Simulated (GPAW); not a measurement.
# MgSe (Fm-3m) in GPAW: further runs

The runs below take MgSe through single point, electrostatic potential, with PBEsol, PBE, revPBE.

Program: GPAW 26.7.0. These are calculated values, not measurements. Logs are shortened: lines on timing, memory, paths and dates and some standing lists are left out, and cuts for length are marked. The log counts tension as positive stress, the text compression.

## Step 1: Starting point

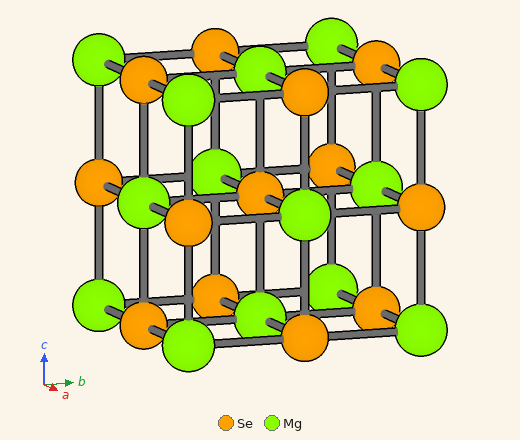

The structure, seen slightly off an axis (selenium orange, magnesium green).

## Step 2: Single point, PBEsol

run.py reads:

```python
from ase.dft.bandgap import bandgap
from ase.io import read, write
from ase.units import Bohr, GPa
from gpaw import GPAW, PW, setup_paths
from gpaw.elf import elf_from_dft_calculation

setup_paths.insert(0, '.')

atoms = read('MgSe.xyz')

calc = GPAW(mode=PW(800),
            xc='PBEsol',
            kpts={'size': (8, 8, 8), 'gamma': True},
            occupations={'name': 'methfessel-paxton', 'order': 0, 'width': 0.1},
            nbands=16,
            convergence={'density': 1e-05, 'energy': 1e-05},
            maxiter=150,
            txt='gpaw.txt')
atoms.calc = calc
energy = atoms.get_potential_energy()
forces = atoms.get_forces()
stress = atoms.get_stress()
calc.write('gs.gpw')
write('result.traj', atoms)
print(f'Energy: {energy:.6f} eV')
print('Forces (eV/A):')
print(forces.round(4))
print('Stress (GPa):', (stress / GPa).round(3))
print('Fermi level:', round(calc.get_fermi_level(), 4), 'eV')
print(f'Gap: {bandgap(calc)[0]:.4f} eV, direct: {bandgap(calc, direct=True)[0]:.4f} eV')

# fields on the real-space grid
write('density.cube', atoms, data=calc.get_pseudo_density() * Bohr**3)
write('potential.cube', atoms, data=calc.get_electrostatic_potential())
write('elf.cube', atoms, data=elf_from_dft_calculation(calc).data)
```

MgSe.xyz reads:

```xyz
2
Lattice="0.0000000000 2.7255000000 2.7255000000 2.7255000000 0.0000000000 2.7255000000 2.7255000000 2.7255000000 0.0000000000" Properties=species:S:1:pos:R:3 pbc="T T T"
Se     2.7255000000      2.7255000000      2.7255000000
Mg     0.0000000000      0.0000000000      0.0000000000
```

Potentials or basis: PAW data sets generated in the run's folder for this functional, pw.

Launch:

```sh
$ gpaw-setup -f PBEsol Mg Se
$ OMP_NUM_THREADS=1 python run.py
```

gpaw.txt:

```text
__  _  _
 | _ |_)|_||  |
 |__||  | ||/\| - 26.7.0

Input parameters:
  mode=PW(ecut=800.0),
  convergence={'density': 1e-05, 'energy': 1e-05},
  kpts=MonkhorstPack(size=(8, 8, 8), gamma=True),
  maxiter=150,
  nbands=16,
  occupations=Occupations(name='methfessel-paxton', order=0, width=0.1),
  xc=XC(name='PBEsol')

Diagonalizing LCAO Hamiltonian
Converting LCAO to pw mode

                Se

       Mg

Atoms  # Å, Bohr magnetons
|   | symbol |        x |        y |        z |    initial magnetic moments |
|---|--------|----------|----------|----------|-----------------------------|
| 0 |     Se | 2.725500 | 2.725500 | 2.725500 | ( 0.0000,  0.0000,  0.0000) |
| 1 |     Mg | 0.000000 | 0.000000 | 0.000000 | ( 0.0000,  0.0000,  0.0000) |

Unit cell  # Å
| periodic |        x |        y |        z |  lengths |    angles |
|----------|----------|----------|----------|----------|-----------|
|      yes | 0.000000 | 2.725500 | 2.725500 | 3.854439 | 60.000000 |
|      yes | 2.725500 | 0.000000 | 2.725500 | 3.854439 | 60.000000 |
|      yes | 2.725500 | 2.725500 | 0.000000 | 3.854439 | 60.000000 |

Number of symmetries: 48
Symmetry operations  # r_c * U_cc + t_c -> r_c
|    | kind |            matrix            |
|----|------|------------------------------|
|  0 |  σ   |  1, 0, 0,  1, 0,-1,  1,-1, 0 |
|  1 |  C2  |  1, 0, 0,  1,-1, 0,  1, 0,-1 |
|  2 |  E   |  1, 0, 0,  0, 1, 0,  0, 0, 1 |
|  3 |  σ   |  1, 0, 0,  0, 0, 1,  0, 1, 0 |
|  4 |  C4  |  1, 0,-1,  1, 0, 0,  1,-1, 0 |
|  5 |  S6  |  1, 0,-1,  1,-1, 0,  1, 0, 0 |
|  6 |  σ   |  1, 0,-1,  0, 1,-1,  0, 0,-1 |
|  7 |  C3  |  1, 0,-1,  0, 0,-1,  0, 1,-1 |
|  8 |  S6  |  1,-1, 0,  1, 0, 0,  1, 0,-1 |
|  9 |  C4  |  1,-1, 0,  1, 0,-1,  1, 0, 0 |
| 10 |  C3  |  1,-1, 0,  0,-1, 1,  0,-1, 0 |
| 11 |  σ   |  1,-1, 0,  0,-1, 0,  0,-1, 1 |
| 12 |  σ   |  0, 1, 0,  1, 0, 0,  0, 0, 1 |
| 13 |  C4  |  0, 1, 0,  0, 1,-1, -1, 1, 0 |
| 14 |  C3  |  0, 1, 0,  0, 0, 1,  1, 0, 0 |
| 15 |  S6  |  0, 1, 0, -1, 1, 0,  0, 1,-1 |
| 16 |  C2  |  0, 1,-1,  1, 0,-1,  0, 0,-1 |
| 17 |  σ   |  0, 1,-1,  0, 1, 0, -1, 1, 0 |
| 18 |  S4  |  0, 1,-1,  0, 0,-1,  1, 0,-1 |
| 19 |  C4  |  0, 1,-1, -1, 1, 0,  0, 1, 0 |
| 20 |  C3  |  0, 0, 1,  1, 0, 0,  0, 1, 0 |
| 21 |  σ   |  0, 0, 1,  0, 1, 0,  1, 0, 0 |
| 22 |  S6  |  0, 0, 1,  0,-1, 1, -1, 0, 1 |
| 23 |  C4  |  0, 0, 1, -1, 0, 1,  0,-1, 1 |
| 24 |  S4  |  0, 0,-1,  1, 0,-1,  0, 1,-1 |
| 25 |  C3  |  0, 0,-1,  0, 1,-1,  1, 0,-1 |
| 26 |  C2  |  0, 0,-1,  0,-1, 0, -1, 0, 0 |
| 27 |  S6  |  0, 0,-1, -1, 0, 0,  0,-1, 0 |
| 28 |  S4  |  0,-1, 1,  1,-1, 0,  0,-1, 0 |
| 29 |  C4  |  0,-1, 1,  0, 0, 1, -1, 0, 1 |
| 30 |  C2  |  0,-1, 1,  0,-1, 0,  1,-1, 0 |
| 31 |  σ   |  0,-1, 1, -1, 0, 1,  0, 0, 1 |
| 32 |  C3  |  0,-1, 0,  1,-1, 0,  0,-1, 1 |
| 33 |  S6  |  0,-1, 0,  0, 0,-1, -1, 0, 0 |
| 34 |  S4  |  0,-1, 0,  0,-1, 1,  1,-1, 0 |
| 35 |  C2  |  0,-1, 0, -1, 0, 0,  0, 0,-1 |
| 36 |  C2  | -1, 1, 0,  0, 1, 0,  0, 1,-1 |
| 37 |  S6  | -1, 1, 0,  0, 1,-1,  0, 1, 0 |
| 38 |  S4  | -1, 1, 0, -1, 0, 1, -1, 0, 0 |
| 39 |  C3  | -1, 1, 0, -1, 0, 0, -1, 0, 1 |
| 40 |  S6  | -1, 0, 1,  0, 0, 1,  0,-1, 1 |
| 41 |  C2  | -1, 0, 1,  0,-1, 1,  0, 0, 1 |
| 42 |  C3  | -1, 0, 1, -1, 1, 0, -1, 0, 0 |
| 43 |  S4  | -1, 0, 1, -1, 0, 0, -1, 1, 0 |
| 44 |  C2  | -1, 0, 0,  0, 0,-1,  0,-1, 0 |
| 45 |  i   | -1, 0, 0,  0,-1, 0,  0, 0,-1 |
| 46 |  σ   | -1, 0, 0, -1, 1, 0, -1, 0, 1 |
| 47 |  C2  | -1, 0, 0, -1, 0, 1, -1, 1, 0 |

BZ-sampling:
  Number of BZ points: 512
  Number of IBZ points: 29

  Monkhorst-Pack size: [8, 8, 8]
  Monkhorst-Pack shift: [0.0625, 0.0625, 0.0625]

K-points  # in reciprocal-cell coordinates
|     |                                coordinates |     weight |
|-----|--------------------------------------------|------------|
|   0 | (  0.00000000,   0.00000000,   0.00000000) | 0.00195312 |
|   1 | (  0.12500000,   0.12500000,   0.00000000) | 0.01171875 |
|   2 | (  0.12500000,   0.12500000,   0.12500000) | 0.01562500 |
|   3 | (  0.25000000,   0.12500000,   0.12500000) | 0.02343750 |
|   4 | (  0.25000000,   0.25000000,   0.00000000) | 0.01171875 |
|   5 | (  0.25000000,   0.25000000,   0.12500000) | 0.04687500 |
|   6 | (  0.25000000,   0.25000000,   0.25000000) | 0.01562500 |
|   7 | (  0.37500000,   0.25000000,  -0.37500000) | 0.04687500 |
|   8 | (  0.37500000,   0.25000000,   0.12500000) | 0.04687500 |
|   9 | (  0.37500000,   0.25000000,   0.25000000) | 0.04687500 |
| ... |                                            |            |
|  28 | (  0.50000000,   0.50000000,   0.50000000) | 0.00781250 |

Plane wave coefficients: 2120
Cutoff: 800.0 eV

Spin-components: 1 (collinear spins)
Bands:           16
Projectors:      10
Spin-degeneracy: 2
Datatype:        complex128

Parallelization:
  kpt:    1
  domain: 1
  band:   1

Density:
  Valence electrons: 16.0
  Components: 1
  Grid points: [27 27 27]
  Charge: 0.0  # |e|

Potential:
  Grid points: [27 27 27]

species:
  Se:
    name:    Selenium
    Z:       34.0
    valence: 6
    core:    28
    charge:  0.0  # [|e|]
    compensation charges:
      type: gauss
      rc: 0.27  # [Å]
      lmax: 2
    cutoffs:
      filter: 1.77  # [Å]
      core: 2.67  # [Å]
    projectors
    | kind |    occ | energy [eV] | rcut [Å] |
    |------|--------|-------------|----------|
    |   4s |  2.000 |     -17.281 |    0.847 |
    |   4p |  4.000 |      -6.511 |    1.005 |
    |    s |        |       9.930 |    0.847 |
    |    p |        |      20.700 |    1.005 |
    |    d |        |       0.000 |    0.847 |

    Using partial waves for Se as LCAO basis

  Mg:
    name:    Magnesium
    Z:       12.0
    valence: 10
    core:    2
    charge:  0.0  # [|e|]
    compensation charges:
      type: gauss
      rc: 0.33  # [Å]
      lmax: 2
    cutoffs:
      filter: 1.86  # [Å]
      core: 0.54  # [Å]
    projectors
    | kind |    occ | energy [eV] | rcut [Å] |
    |------|--------|-------------|----------|
    |   2s |  2.000 |     -79.588 |    1.090 |
    |   3s |  2.000 |      -4.679 |    1.090 |
    |   2p |  6.000 |     -46.550 |    1.085 |
    |   3p |  0.000 |      -1.306 |    1.085 |
    |    d |        |       0.000 |    1.037 |

    Using partial waves for Mg as LCAO basis

Reference energy: -71496.016937  # eV

eigensolver:
  PPCG
  Converge bands: occupied
  niter=2

density mixing:
  MSR1-Mixer
  Pratt-step length: 0.05
  Maximum mixing coefficient: 0.75
  Old densities: 10
  SVD Regularization: 0.005
  Good broyden scale: 1.0
  Trust region scale: 1.0
  Backstep threshold: 4.0
  History deletion threshold: 6.0
  Fourier metric: weight=20.0, sigma=0.015

occupation numbers:
  Methfessel-Paxton:
    width: 0.1000  # eV
    order: 0

poisson solver:
  ecut: 6400.0  # eV

xc functional:
  name: PBEsol with 2 nearest neighbor stencil

convergence criteria:
- Maximum integral of absolute [dens]ity change: 1e-05 electrons / valence electron
- Maximum [total energy] change in last 3 cyles: 1e-05 eV / valence electron
- Maximum integral of absolute [eigenst]ate change: 4e-08 eV^2 / valence electron
maximum number of iterations: 150

SCF iterations
|iter     | |      energy | eigst |  dens |
|---------|-|-------------|-------|-------|
|iter:   1| |   -8.423104 | -0.07 |       |
|iter:   2| |   -8.382357 | -2.36 | -1.20 |
|iter:   3| |   -8.203553 | -1.96 | -1.24 |
|iter:   4| |   -8.204604 | -3.50 | -1.85 |
|iter:   5| |   -8.205002 | -4.30 | -2.30 |
|iter:   6| |   -8.205008 | -6.02 | -3.46 |
|iter:   7| |   -8.205008c| -7.13 | -3.96 |
|iter:   8| |   -8.205008c| -8.53c| -4.85 |
|iter:   9| |   -8.205008c| -9.00c| -5.62c|

Converged in 9 steps
Energy contributions relative to reference atoms: (reference = -71496.016937)

Energy contributions:
  Kinetic:           9.504081
  Coulomb:          -7.942598
  Zero:             -0.058624
  External:          0.000000
  Xc:               -9.707867
  Entropy:          -0.000000
  Spinorbit:         0.000000
  ----------------------------
  Free energy:      -8.205008
  Extrapolated:     -8.205008

dipole moment: (-7.827399, -7.827399, -7.827399)  # |e|*Ang

Fermi level: 5.759
Eigenvalues  # (at kpt = [0.000, 0.000, 0.000])
| band index |      eig [eV] | occ [0-2] |
|------------|---------------|-----------|
|          0 |       -70.227 |     2.000 |
|          1 |       -37.198 |     2.000 |
|          2 |       -37.198 |     2.000 |
|          3 |       -37.198 |     2.000 |
|          4 |        -8.091 |     2.000 |
|          5 |         4.870 |     2.000 |
[... 8 lines left out ...]
|         14 |        15.686 |     0.000 |
|         15 |        16.093 |     0.000 |

Gap: 1.778 eV
Transition (v -> c):
  (s=0, k=0, n=7, [0.00, 0.00, 0.00]) -> (s=0, k=24, n=8, [0.50, 0.50, 0.00])
Direct/indirect transitions are different
Direct gap: 2.515 eV
Transition at: (s=0, k=0, n=7, [0.00, 0.00, 0.00])

Forces  # eV/Ang
|        x |       y |        z |
|----------|---------|----------|
| -0.00000 | 0.00000 |  0.00000 |  # Se   0
|  0.00000 | 0.00000 | -0.00000 |  # Mg   1

Stress tensor  # eV/Ang^3
|         x |         y |         z |
|-----------|-----------|-----------|
| -0.000007 | -0.000000 |  0.000000 |
| -0.000000 | -0.000007 |  0.000000 |
|  0.000000 |  0.000000 | -0.000007 |

# Writing to gs.gpw (mode='')
```

Wall time 23 s (1 thread of Arm Neoverse V1, shared host); peak memory 0.17 GiB.

Results:

```yaml
Free_energy: -8.2050 eV
Pressure: 0.0 GPa
Band_gap_on_the_k_mesh: 1.78 eV, indirect (least direct gap 2.52 eV)
```

The maps below are laid out on the conventional cell.

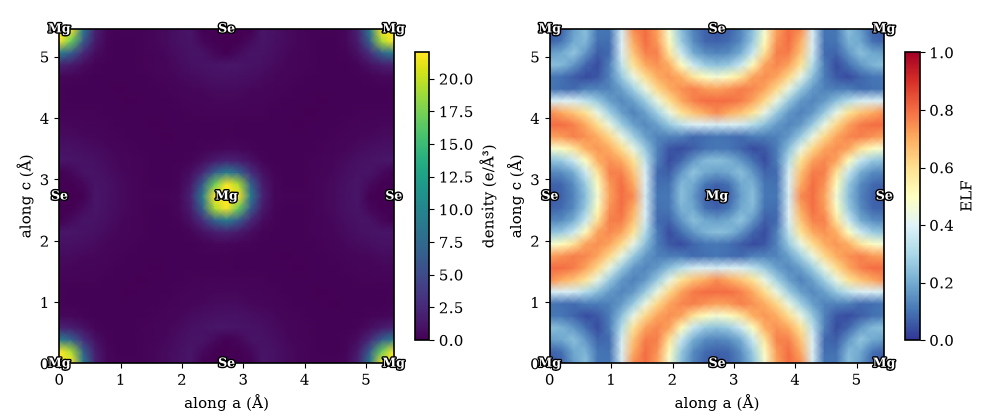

Density (left) and ELF (right) in the ac plane at y = 0.000 (fractional), which holds Se and Mg. Only atoms in the plane are labelled; the density scale stops at 22.01 e/Å³. Both are smooth PAW fields of the valence electrons: close to the nuclei they are not physical.

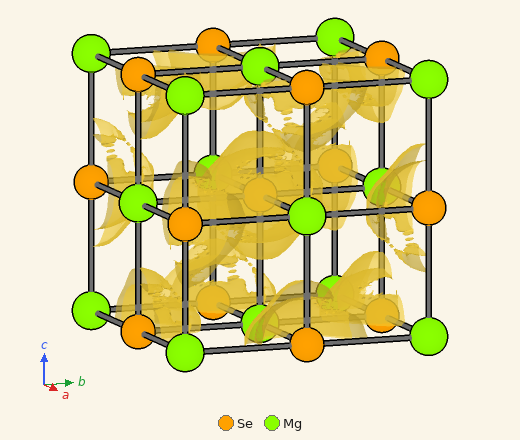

Surface of ELF = 0.74, just under the lower of the main maxima, in one cell; it is cut at the cell's faces.

ELF peaks at 0.80 on the Se–Mg line, 1.2 Å from Se.

## Step 3: Single point, PBE

run.py: that of step 2 with these lines changed.

```diff
@@ -3,11 +3,9 @@
 from ase.units import Bohr, GPa
-from gpaw import GPAW, PW, setup_paths
+from gpaw import GPAW, PW
 from gpaw.elf import elf_from_dft_calculation
 
-setup_paths.insert(0, '.')
-
-atoms = read('MgSe.xyz')
+atoms = read('POSCAR')
 
 calc = GPAW(mode=PW(800),
-            xc='PBEsol',
+            xc='PBE',
             kpts={'size': (8, 8, 8), 'gamma': True},
```

POSCAR reads:

```
MgSe
1.0
    0.0000000000      2.7255000000      2.7255000000
    2.7255000000      0.0000000000      2.7255000000
    2.7255000000      2.7255000000      0.0000000000
Se Mg
1 1
Direct
    0.5000000000      0.5000000000      0.5000000000
    0.0000000000      0.0000000000      0.0000000000
```

Potentials or basis: GPAW PAW data sets (gpaw-data 1.2.1), pw.

Launch:

```sh
$ OMP_NUM_THREADS=1 python run.py
```

It took 21 s on 1 thread of Arm Neoverse V1, shared host; peak memory 0.17 GiB.

The run converged. Its results:

- Free energy: -7.5874 eV
- Pressure: 2.0 GPa
- Band gap on the k mesh: 1.82 eV, indirect (least direct gap 2.62 eV)

Levels at points of the mesh, in eV from the valence-band top:
```csv
k point,band 6,band 7,band 8,band 9,band 10,band 11
"(0.00, 0.00, 0.00)",0.00,0.00,0.00,2.62,7.43,7.43
"(0.50, 0.50, 0.00)",-4.26,-1.78,-1.78,1.82,3.97,11.76
"(0.50, 0.50, 0.50)",-4.94,-0.58,-0.58,3.84,6.11,6.11
```

Axes a, b and c in the maps are those of the conventional cell.

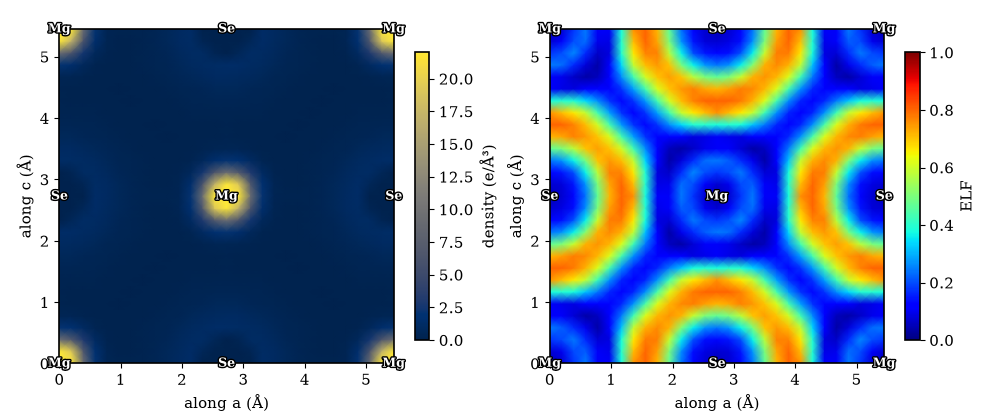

Density (left) and ELF (right) in the ac plane at y = 0.000 (fractional), which holds Se and Mg. Only atoms in the plane are labelled; the density scale stops at 22.01 e/Å³. Both are smooth PAW fields of the valence electrons: close to the nuclei they are not physical.

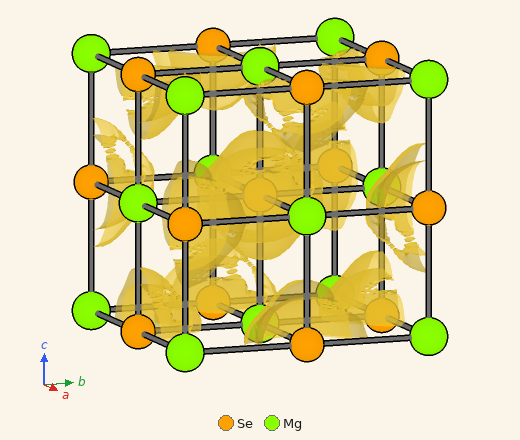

Surface of ELF = 0.74, just under the lower of the main maxima, in one cell; it is cut at the cell's faces.

Maxima of ELF: 0.80 on the Se–Mg line, 1.2 Å from Se.

A k mesh can miss the band edges. A hybrid or GW would open this gap; PBE tends to underestimate it.

(Part 1 of 2 ends here.)
